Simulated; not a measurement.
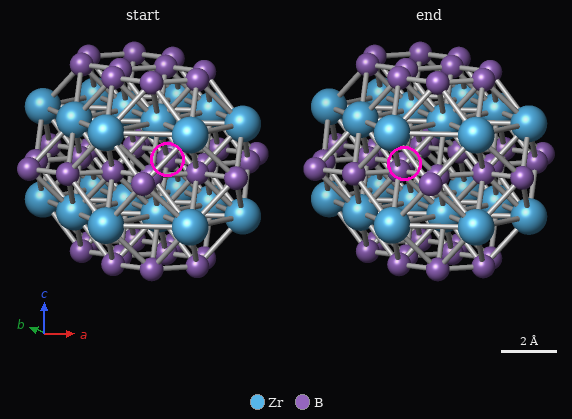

The two relaxed end points of a path for a defect cell of composition Zr8B15 with a B vacancy (23 atoms in the cell). A ball-and-stick model of the atoms within 5.2 Å of the middle of the path, seen slightly off an axis. The moving atom is ringed, with any periodic copies. Bonds to atoms that aren't drawn are left out.

Theory: DFT, PAW plane waves, LDA.

Set-up: plane-wave cutoff 420 eV; k-point mesh 3 × 3 × 2; Fermi-Dirac smearing 0.1 eV; 5 movable images; climbing image; force threshold 0.1 eV/Å; iteration limit 40.

Start:
```
CELL_PARAMETERS angstrom
6.25625 0.00000 0.00000
-3.12813 5.41807 0.00000
0.00000 0.00000 6.95798
ATOMIC_POSITIONS crystal
Zr 0.00005 0.99959 0.00151
B 0.18023 0.34018 0.24877
B 0.33382 0.16813 0.24876
Zr 0.00005 0.99959 0.49600
B 0.16619 0.33315 0.74876
B 0.33317 0.16680 0.74875
Zr 0.00005 0.50058 0.00152
B 0.16638 0.83325 0.24876
B 0.33382 0.66581 0.24876
Zr 0.00005 0.50058 0.49600
B 0.16639 0.83325 0.74876
B 0.33316 0.66647 0.74876
Zr 0.49906 0.99959 0.00152
B 0.65946 0.34018 0.24874
Zr 0.49906 0.99959 0.49600
B 0.66649 0.33316 0.74876
B 0.83305 0.16659 0.74875
Zr 0.49971 0.49992 0.99978
B 0.65947 0.81941 0.24874
B 0.83150 0.66582 0.24875
Zr 0.49973 0.49992 0.49773
B 0.66649 0.83345 0.74876
B 0.83284 0.66648 0.74876
```

End:
```xyz
23
Lattice="6.2563 0.0000 0.0000 -3.1281 5.4181 0.0000 0.0000 0.0000 6.9580" Properties=species:S:1:pos:R:3 pbc="T T T"
Zr    3.1280    5.4156    0.0082
B     4.6272    0.8666    1.7285
B     1.6288    0.8666    1.7286
Zr    3.1280    5.4156    3.4490
B    -0.0001    1.8071    5.2076
B     1.5630    0.9046    5.2075
Zr    4.6890    2.7119    0.0081
B    -1.5567    4.5204    1.7286
B    -0.0001    3.6881    1.7286
Zr    4.6890    2.7119    3.4490
B    -1.5632    4.5167    5.2075
B    -0.0001    3.6120    5.2076
Zr    3.1280    0.0011    6.9550
B     3.1280    1.7985    1.7286
Zr    3.1280    0.0011    3.4602
B     3.1280    1.8060    5.2076
B     4.6930    0.9046    5.2076
Zr    1.5671    2.7119    0.0081
B     1.5565    4.5204    1.7286
B     3.1280    3.6131    1.7286
Zr    1.5670    2.7119    3.4490
B     1.5630    4.5167    5.2075
B     3.1280    3.6131    5.2076
```

Predict the minimum-energy path and its barrier.

The two ends have the same energy, and the highest point, image 3, lies 1.65 eV above the start. It is a vacancy jump: a nearby atom moves into the empty site and leaves its own site empty. A B atom travels furthest, 1.95 Å from end to end, along [−2 −1 0], on a straight line. At the highest image its nearest neighbour (Zr) is 2.37 Å away, against 1.77 Å at the start, and the surrounding atoms stand up to 0.05 Å off the mean of their end positions. The band converged in 4 iterations. The largest component of the band force went from 0.84 to 0.067 eV/Å. The climbing image converged on the top of the path. Its curvatures weren't checked. The force threshold of 0.1 eV/Å is loose, so the barrier is approximate.

Energies of the converged images:

```
image  path (Å)  E (eV)
    0      0.00   0.000
    1      0.33   0.466
    2      0.66   1.284
    3      0.99   1.648
    4      1.32   1.284
    5      1.64   0.466
    6      1.97   0.000
```

The geometry at the top of the path:

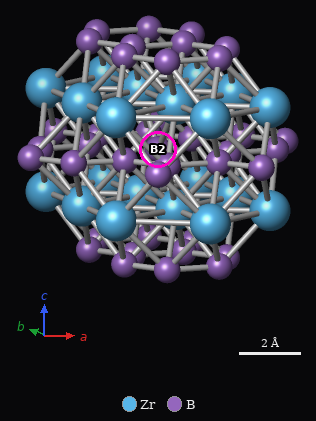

Limits of the set-up: the k-point mesh may be coarse for a cell with partly filled bands; the periodic images lie only 6.3 Å apart, so the values are limited by the cell's size.

The run took 3.8 min on 4 threads of Intel(R) Xeon(R) Platinum 8259CL CPU @ 2.50GHz (Skylake/Cascade Lake), on a shared host, peak memory 1.5 GiB.
